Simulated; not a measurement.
## Single-point calculation of Li₈HfNb₇O₁₆ (part 2 of 2)

Continued. System: Li₈HfNb₇O₁₆ (defect cell, 32 atoms in the cell). Method: DFT PBE, scalar-relativistic, plane waves, PAW, spin-polarised; cutoff 420 eV, 3×3×1 k-mesh, Gaussian smearing of 0.05 eV, collinear spins. The structure derives from an entry of the Crystallography Open Database.

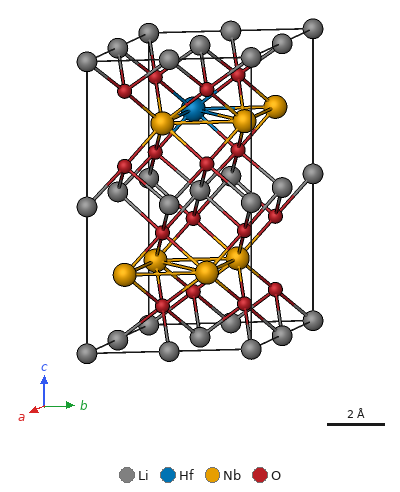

*The structure (ball-and-stick view of the cell of the calculation, seen slightly off an axis).*

## Output, continued
```
--- Forces (eV/Å), atoms counted from 1 ---
  atom   1  Li    -0.00082500     0.00214226    -0.01916867
  atom   2  Li     0.00060600     0.00023853    -0.01973328
  atom   3  Li    -0.00260834    -0.00101325    -0.01082618
  atom   4  Li    -0.00521050    -0.00292543    -0.02015524
  atom   5  Li    -0.00126415     0.00246869     0.02051017
  atom   6  Li     0.00395708    -0.00194303     0.02331385
  atom   7  Li    -0.00100106     0.00074953     0.00533561
  atom   8  Li    -0.00432881    -0.00092328     0.02037505
  atom   9  Hf     0.00051503     0.00247511    -0.01197546
  atom  10  Nb    -0.01997345    -0.01799726    -0.01078178
  atom  11  Nb     0.00482966     0.02109343    -0.01305252
  atom  12  Nb     0.01292668    -0.01062613    -0.01190486
  atom  13  Nb    -0.00849624     0.00328563    -0.00860643
  atom  14  Nb     0.00235879    -0.00596889    -0.00186477
  atom  15  Nb     0.00810846    -0.00018410     0.00448541
  atom  16  Nb    -0.00303020     0.00504142     0.00162290
  atom  17  O      0.00191373     0.00117553    -0.01779963
  atom  18  O      0.00231396     0.00103831    -0.02016136
  atom  19  O     -0.00038043     0.00083653    -0.02274027
  atom  20  O     -0.00037498    -0.00086922    -0.02622945
  atom  21  O     -0.00588139     0.00300150     0.03350975
  atom  22  O      0.00188550    -0.00483311     0.04144825
  atom  23  O      0.00383801    -0.00020252     0.04029035
  atom  24  O      0.00098876     0.00083375     0.03087285
  atom  25  O     -0.00276061    -0.00142584     0.01904871
  atom  26  O      0.00062466    -0.00260923     0.02746462
  atom  27  O      0.00045808    -0.00147121     0.02403869
  atom  28  O     -0.00260034    -0.00160251     0.02211777
  atom  29  O     -0.00090109     0.00442093    -0.02828200
  atom  30  O      0.00439968    -0.00024718    -0.03067736
  atom  31  O      0.00591503     0.00211401    -0.02359821
  atom  32  O      0.00399819     0.00392688    -0.01687738
  max |Σ_I F_I| component: 8.71e-7 eV/Å
--- Band table (eV; the first three rows and the last of 10) ---
  k-point 0 ↑: bands = ["-48.0604", "-42.2662", "-42.0865", "-42.0865", "-42.0797", "-41.9729", "-41.8377", "-41.8376", "-32.1980", "-32.1963", "-32.1788", "-32.1785", "-32.1772", "-32.1768", "-32.0415", "-32.0393", "-19.0705", "-19.0685", "-19.0683", "-18.8306", "-18.6522", "-18.6033", "-18.6027", "-18.3098", "-18.2844", "-18.2843", "-18.2788", "-18.0177", "-18.0160", "-18.0160", "-18.0148", "-18.0147", "-17.7710", "-17.7390", "-17.7390", "-17.6436", "-17.6435", "-16.9395", "-16.7440", "-16.7438", "-6.7720", "-6.4621", "-5.9081", "-5.8986", "-5.8979", "-5.6847", "-5.6530", "-5.6363", "-5.6361", "-5.5912", "-5.5900", "-5.5533", "-5.4160", "-5.2977", "-5.2967", "-5.2230", "2.0593", "2.0593", "2.0639", "2.0648", "2.0692", "2.0692", "2.0769", "5.7167", "6.0166", "6.0367", "6.0369", "6.3161", "6.4469", "6.4469", "6.6502", "6.6504", "6.6529", "6.6886", "6.9409", "6.9537", "6.9544", "7.2595", "7.2601", "7.2957", "7.8803", "7.8856", "7.8857", "8.0510", "8.0628", "8.0633", "8.2770", "8.3563", "8.3563", "8.4489", "8.4491", "8.5118", "8.9026", "8.9037", "9.1266", "9.1374", "9.1383", "9.1942", "9.1943", "9.2496", "9.2936", "9.2943", "9.2959", "9.3014", "9.3016", "9.6286", "9.6294", "9.7183", "9.7339", "9.7345", "10.1193", "12.4595", "12.4635", "12.4640", "12.8559", "12.8566", "12.8957", "13.3678", "13.8758", "15.3296", "15.3297", "15.6336", "15.6341", "16.3049", "16.3591", "16.3595", "16.5466", "16.5605", "16.5611", "16.6533", "16.9283", "16.9300", "16.9778", "16.9780", "16.9830", "17.1291", "17.3002", "17.3008", "17.4476", "17.4484", "17.6798", "17.6868", "17.6870", "17.8971", "18.0665", "18.1534", "18.1538", "18.2865", "18.6722", "19.4870", "19.4877", "19.7343"]
  k-point 1 ↑: bands = ["-48.0603", "-42.2215", "-42.1306", "-42.0866", "-42.0819", "-41.9452", "-41.8668", "-41.8377", "-32.1936", "-32.1919", "-32.1828", "-32.1813", "-32.1786", "-32.1769", "-32.0419", "-32.0397", "-18.9128", "-18.9107", "-18.7597", "-18.6547", "-18.5629", "-18.4221", "-18.3993", "-18.3782", "-18.2851", "-18.2813", "-18.2423", "-18.2003", "-18.1986", "-18.0972", "-18.0775", "-18.0154", "-17.9487", "-17.9268", "-17.9051", "-17.8098", "-17.6531", "-16.9520", "-16.9435", "-16.7897", "-6.4710", "-6.1572", "-5.9094", "-5.8875", "-5.8806", "-5.8104", "-5.6666", "-5.6266", "-5.6240", "-5.6091", "-5.5992", "-5.5804", "-5.5035", "-5.3444", "-5.3091", "-5.2766", "2.0576", "2.0577", "2.0586", "2.0616", "2.0661", "2.0692", "2.0778", "6.0884", "6.1300", "6.3948", "6.4034", "6.5335", "6.5394", "6.6725", "6.8162", "6.8364", "6.8514", "6.8669", "7.0533", "7.0880", "7.2503", "7.2957", "7.3074", "7.6759", "7.7830", "7.7842", "7.8078", "7.8964", "8.0821", "8.1122", "8.1476", "8.1630", "8.1777", "8.5171", "8.5263", "8.6077", "8.6464", "8.7297", "8.7853", "8.7931", "8.8107", "9.1254", "9.1332", "9.1396", "9.1690", "9.1849", "9.2342", "9.2410", "9.2848", "9.5161", "9.5853", "9.5866", "9.5997", "9.6534", "10.0946", "12.2318", "12.4382", "12.4455", "12.6540", "12.8309", "12.8831", "12.9069", "13.2779", "15.5686", "15.6252", "15.9271", "15.9411", "16.1934", "16.1957", "16.2063", "16.2979", "16.3790", "16.5150", "16.5709", "16.5863", "16.7380", "16.8176", "16.8775", "17.0448", "17.0707", "17.2845", "17.5021", "17.5054", "17.5912", "17.6195", "17.6421", "17.6584", "17.8253", "17.9005", "17.9474", "17.9825", "18.0292", "18.2985", "18.4699", "19.1636", "19.4887"]
  k-point 2 ↑: bands = ["-48.0603", "-42.2215", "-42.1306", "-42.0866", "-42.0819", "-41.9452", "-41.8667", "-41.8377", "-32.1936", "-32.1920", "-32.1827", "-32.1811", "-32.1786", "-32.1770", "-32.0419", "-32.0397", "-18.9127", "-18.9108", "-18.7597", "-18.6549", "-18.5629", "-18.4220", "-18.3992", "-18.3782", "-18.2851", "-18.2813", "-18.2423", "-18.2002", "-18.1986", "-18.0972", "-18.0774", "-18.0154", "-17.9487", "-17.9267", "-17.9049", "-17.8098", "-17.6533", "-16.9520", "-16.9436", "-16.7896", "-6.4711", "-6.1573", "-5.9095", "-5.8872", "-5.8810", "-5.8104", "-5.6669", "-5.6269", "-5.6237", "-5.6092", "-5.5992", "-5.5800", "-5.5036", "-5.3450", "-5.3090", "-5.2760", "2.0576", "2.0577", "2.0586", "2.0616", "2.0661", "2.0692", "2.0778", "6.0882", "6.1301", "6.3947", "6.4035", "6.5336", "6.5394", "6.6724", "6.8165", "6.8363", "6.8518", "6.8675", "7.0535", "7.0880", "7.2504", "7.2961", "7.3068", "7.6752", "7.7834", "7.7842", "7.8079", "7.8965", "8.0819", "8.1126", "8.1471", "8.1629", "8.1776", "8.5173", "8.5266", "8.6074", "8.6461", "8.7297", "8.7853", "8.7928", "8.8106", "9.1258", "9.1326", "9.1387", "9.1694", "9.1844", "9.2336", "9.2407", "9.2850", "9.5159", "9.5854", "9.5873", "9.6001", "9.6534", "10.0949", "12.2321", "12.4378", "12.4457", "12.6547", "12.8310", "12.8828", "12.9068", "13.2782", "15.5687", "15.6251", "15.9270", "15.9409", "16.1930", "16.1961", "16.2061", "16.2981", "16.3791", "16.5147", "16.5702", "16.5863", "16.7380", "16.8171", "16.8779", "17.0451", "17.0698", "17.2857", "17.5033", "17.5051", "17.5913", "17.6202", "17.6418", "17.6587", "17.8255", "17.9005", "17.9475", "17.9824", "18.0289", "18.2983", "18.4695", "19.1638", "19.4887"]
  k-point 4 ↓: bands = ["-48.0603", "-42.2215", "-42.1306", "-42.0866", "-42.0818", "-41.9452", "-41.8667", "-41.8378", "-32.1937", "-32.1920", "-32.1825", "-32.1808", "-32.1788", "-32.1772", "-32.0419", "-32.0397", "-18.9127", "-18.9109", "-18.7597", "-18.6551", "-18.5629", "-18.4215", "-18.3995", "-18.3782", "-18.2851", "-18.2813", "-18.2423", "-18.2002", "-18.1986", "-18.0972", "-18.0773", "-18.0155", "-17.9487", "-17.9267", "-17.9049", "-17.8098", "-17.6534", "-16.9520", "-16.9436", "-16.7895", "-6.4711", "-6.1572", "-5.9094", "-5.8870", "-5.8812", "-5.8102", "-5.6669", "-5.6269", "-5.6237", "-5.6093", "-5.5990", "-5.5794", "-5.5040", "-5.3454", "-5.3090", "-5.2758", "2.0576", "2.0577", "2.0586", "2.0616", "2.0661", "2.0693", "2.0778", "6.0882", "6.1301", "6.3947", "6.4036", "6.5338", "6.5394", "6.6725", "6.8164", "6.8361", "6.8514", "6.8673", "7.0531", "7.0880", "7.2503", "7.2958", "7.3071", "7.6758", "7.7833", "7.7841", "7.8078", "7.8962", "8.0819", "8.1126", "8.1471", "8.1629", "8.1782", "8.5172", "8.5265", "8.6068", "8.6460", "8.7298", "8.7854", "8.7929", "8.8106", "9.1250", "9.1332", "9.1396", "9.1693", "9.1845", "9.2341", "9.2413", "9.2846", "9.5164", "9.5853", "9.5868", "9.5998", "9.6535", "10.0947", "12.2321", "12.4375", "12.4460", "12.6547", "12.8309", "12.8825", "12.9070", "13.2782", "15.5686", "15.6251", "15.9268", "15.9409", "16.1926", "16.1965", "16.2061", "16.2976", "16.3789", "16.5156", "16.5710", "16.5858", "16.7381", "16.8173", "16.8778", "17.0452", "17.0703", "17.2846", "17.5034", "17.5045", "17.5912", "17.6194", "17.6417", "17.6586", "17.8255", "17.9005", "17.9472", "17.9825", "18.0289", "18.2986", "18.4699", "19.1640", "19.4885"]
--- Löwdin populations: 32 sites ---
  site symbol       q [e]    m [muB]
     0     Li      2.2581    -0.0000
     1     Li      2.2581    -0.0000
     2     Li      2.2606    -0.0000
     3     Li      2.2581    -0.0000
     4     Li      2.2581    -0.0000
     5     Li      2.2582    -0.0000
     6     Li      2.2606    -0.0000
     7     Li      2.2581    -0.0000
     8     Hf     25.1656    -0.0000
     9     Nb     12.1361    -0.0000
    10     Nb     12.1361    -0.0000
    11     Nb     12.1362    -0.0000
    12     Nb     12.1171    -0.0000
    13     Nb     12.1172    -0.0000
    14     Nb     12.1171    -0.0000
    15     Nb     12.1183    -0.0000
    16      O      6.7165    -0.0000
    17      O      6.7155    -0.0000
    18      O      6.7155    -0.0000
    19      O      6.7155    -0.0000
    20      O      6.7470    -0.0000
    21      O      6.7473    -0.0000
    22      O      6.7473    -0.0000
    23      O      6.7315    -0.0000
    24      O      6.7164    -0.0000
    25      O      6.7153    -0.0000
    26      O      6.7154    -0.0000
    27      O      6.7154    -0.0000
    28      O      6.7470    -0.0000
    29      O      6.7471    -0.0000
    30      O      6.7470    -0.0000
    31      O      6.7312    -0.0000
  spilling = 0.005128 (of n_electrons = 237.000000)
--- Bader charges: 32 sites ---
  site symbol  charge [e]  shift [e]    m [muB]
     0     Li      0.8964     0.0008     0.0000
     1     Li      0.8964     0.0008     0.0000
     2     Li      0.8955     0.0008     0.0000
     3     Li      0.8964     0.0008     0.0000
     4     Li      0.8964     0.0008     0.0000
     5     Li      0.8964     0.0008     0.0000
     6     Li      0.8955     0.0008     0.0000
     7     Li      0.8964     0.0008     0.0000
     8     Hf      1.9894     0.0039     0.0000
     9     Nb      1.6433     0.0003     0.0000
    10     Nb      1.6436     0.0003     0.0000
    11     Nb      1.6430     0.0003     0.0000
    12     Nb      1.7395     0.0002     0.0000
    13     Nb      1.7395     0.0002     0.0000
    14     Nb      1.7396     0.0002     0.0000
    15     Nb      1.7420     0.0001     0.0000
    16      O     -1.2988     0.0003     0.0000
    17      O     -1.2969     0.0003     0.0000
    18      O     -1.2970     0.0003     0.0000
    19      O     -1.2970     0.0003     0.0000
    20      O     -1.3414     0.0010     0.0000
    21      O     -1.3415     0.0010     0.0000
    22      O     -1.3414     0.0010     0.0000
    23      O     -1.3108     0.0003     0.0000
    24      O     -1.2987     0.0003     0.0000
    25      O     -1.2968     0.0003     0.0000
    26      O     -1.2968     0.0003     0.0000
    27      O     -1.2968     0.0003     0.0000
    28      O     -1.3414     0.0010     0.0000
    29      O     -1.3415     0.0010     0.0000
    30      O     -1.3415     0.0010     0.0000
    31      O     -1.3109     0.0003     0.0000
  estimated error of the sums over rays = 7.5e-4 e
```

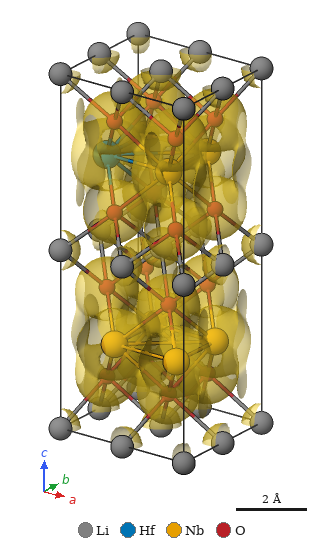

*Isosurface of the valence pseudo-density at 0.5 e/Å³ (yellow), seen slightly off an axis. Sticks mark near contacts. The outline is the calculation cell.*

At this value the density is joined into sheets; it holds about 80 % of the electrons treated as valence (semicore included). It is pinched off along the Li–O (2.07 Å) and Nb–Nb (2.92 Å) contacts. On the grid the lowest density along these lines, outside the cores, is 0.22 e/Å³ (Li–O, 2.07 Å), 0.62 e/Å³ (Nb–O, 2.14 Å), 0.58 e/Å³ (Hf–O, 2.17 Å) and 0.29 e/Å³ (Nb–Nb, 2.92 Å). The plotted fields are those of the smooth pseudo-waves, so they aren't physical inside the PAW spheres.

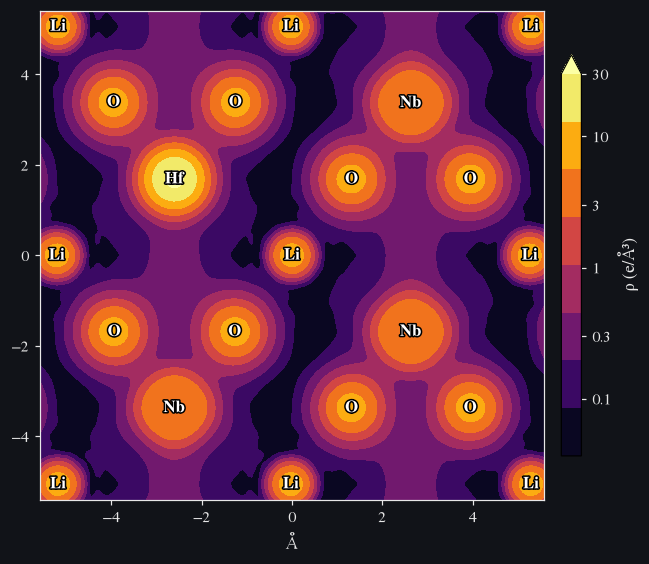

*Valence pseudo-density on the (110) plane of the calculation cell.*

Li–O (2.08 Å): the density is about 0.28 e/Å³ at the midpoint. Nb–O (2.15 Å): ρ at the midpoint is about 0.6 e/Å³. Hf–O (2.17 Å): ρ at the midpoint is about 0.61 e/Å³. Li–O (2.14 Å): ρ is about 0.23 e/Å³ halfway. Away from the nuclei the density in this plane falls to 0.04 e/Å³ at its lowest.

The run behind this (32 atoms in its input) needed 1.8 min on 4 threads of Arm Neoverse V1, with a peak memory of 1.4 GiB. The command was `dft run input.yaml --threads 4 --pin off --max-ram 10240MiB --backend cpu --events-out ev --progress --plain --runs-dir out`. The host was shared with other jobs. The program was a development build.
